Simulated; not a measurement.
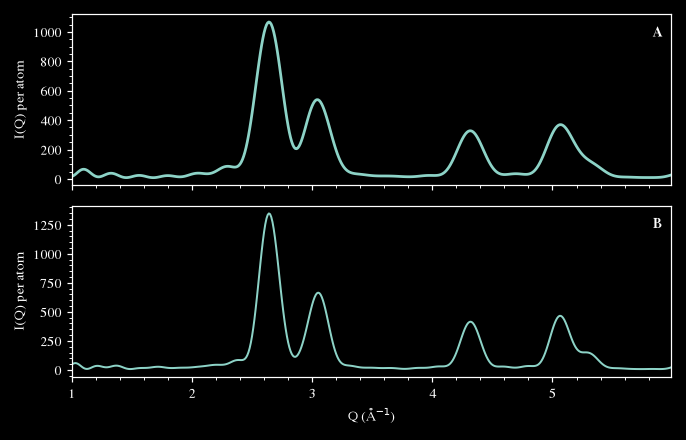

X-ray scattering of spheres cut from the crystal structure of Ti (Fm-3m, a = 4.112 Å, b = 4.112 Å, c = 4.112 Å, α = 90.00°, β = 90.00°, γ = 90.00°), calculated atom by atom with the Debye equation (B = 0.5 Å², no relaxation of the surface). It is based on the end point of a relaxation with DFT PBE, scalar-relativistic, plane waves, PAW.

The spheres are 28 and 36 Å across. Which curve is which?

curve A: 28 Å (675 atoms); curve B: 36 Å (1433 atoms). Peak widths go roughly as 2π/D, so the largest sphere has the sharpest peaks.

Index the main peaks of the largest sphere.

Q ≈ 2.64 Å⁻¹: 111; Q ≈ 3.05 Å⁻¹: 200; Q ≈ 4.32 Å⁻¹: 220; Q ≈ 5.06 Å⁻¹: 311.

The PBE cell relaxation behind this took 15 s of wall time on one thread (processor not recorded). The program was a development build.
